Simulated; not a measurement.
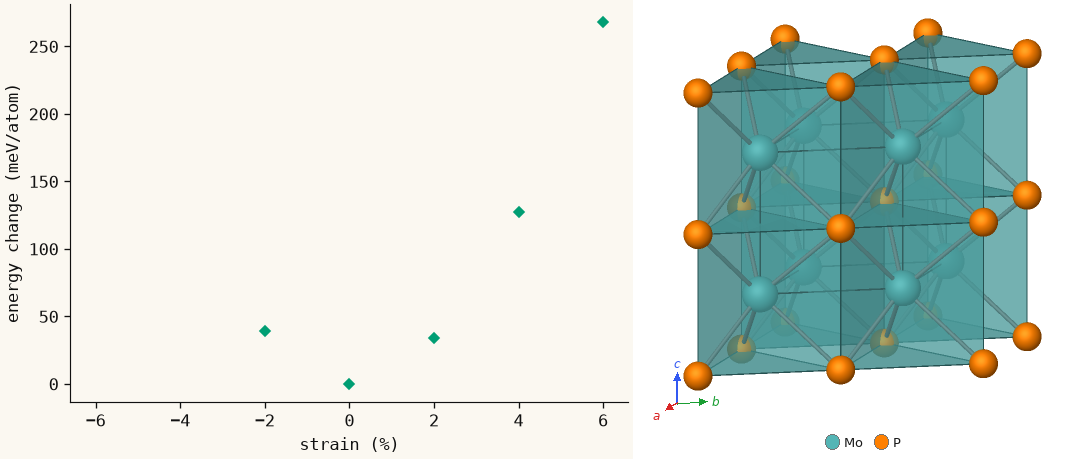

The figure shows the energy change against strain for MoP, space group P-6m2 (No. 187). The cell is drawn beside the plot.

Cell as given: a = 3.241 Å, b = 3.241 Å, c = 3.195 Å, α = 90.00°, β = 90.00°, γ = 120.00°; 2 atoms.

Calculation: energy, stress and cell of a relaxed crystal along a series of strains, atoms and what the cell freedom names relaxed within the symmetry; plane waves with PAW datasets, Γ-centred k mesh; energies extrapolated to zero smearing. Level: PBE, no spin polarisation.

```json
{"setting": "wave cutoff", "value": "420 eV"}
{"setting": "k mesh", "value": "18×18×16"}
{"setting": "occupations", "value": "Gaussian"}
{"setting": "smearing width", "value": "0.1 eV"}
{"setting": "strain kind", "value": "isotropic"}
{"setting": "cell freedom", "value": "cell held, all vectors scaled"}
```

The points at strain −6 % and −4 % are left out of the plot. What values does the calculation give there?

```csv
strain (%),energy change (meV/atom)
-6,404
-4,167
```

Note: far from the equilibrium volume.

Timing: 7 timed runs behind this (PBE single point; inputs of 2 atoms) needed 8.7 to 15 s of wall time each (median 12 s), on one thread of Intel Xeon Platinum 8259CL (Skylake/Cascade Lake). The hosts were shared with other jobs. The program was a development build.
